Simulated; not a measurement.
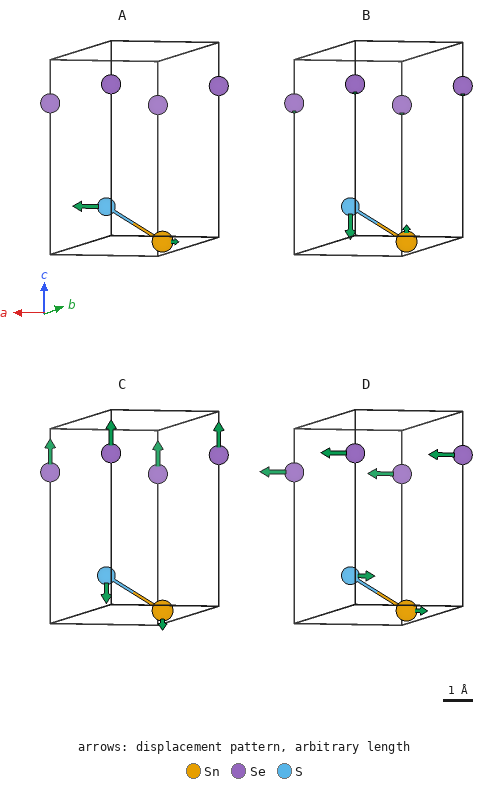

Four optical modes of solid SnSeS at the zone centre, in no order (one member of each degenerate set). Displacements are drawn as green arrows; their common scale and sign are arbitrary. A ball-and-stick model of the cell of the calculation, seen from a free direction.

The calculation used DFT PBE, scalar-relativistic, plane waves, PAW. Set-up: plane-wave cutoff 420 eV; k-point mesh 12 × 12 × 4; occupations fixed; no spin polarisation.

Frequencies are those without the non-analytic (LO–TO) term.

Rank the modes by frequency, softest first.

Answer. D (130 cm⁻¹), A (175 cm⁻¹), C (213 cm⁻¹), B (306 cm⁻¹). D, E: The Se sublattice moves against the S and Sn sublattices, along a; the kinetic energy is shared as Se 65 %, Sn 23 %, S 12 %. A, E: The Se atoms hardly move; the S sublattice moves against the Sn sublattice, along a; the kinetic energy is shared as S 74 %, Sn 25 %, Se 1 %. C, A₁: The Se sublattice moves against the S and Sn sublattices, along c; the kinetic energy is shared as Se 64 %, Sn 19 %, S 17 %. B, A₁: The S and Se sublattices move against the Sn sublattice, along c; the kinetic energy is shared as S 69 %, Sn 29 %, Se 2 %.

Time and hardware: the PBE phonon run behind this needed 5.8 min on one thread of Intel Xeon 6975P-C (Granite Rapids), with a peak memory of 1.6 GiB. The command was `dft run input.yaml --threads 1 --pin off --max-ram 2560MiB --backend cpu --events-out ev --progress --plain --runs-dir out`. The host was shared with other jobs. The program was a development build.
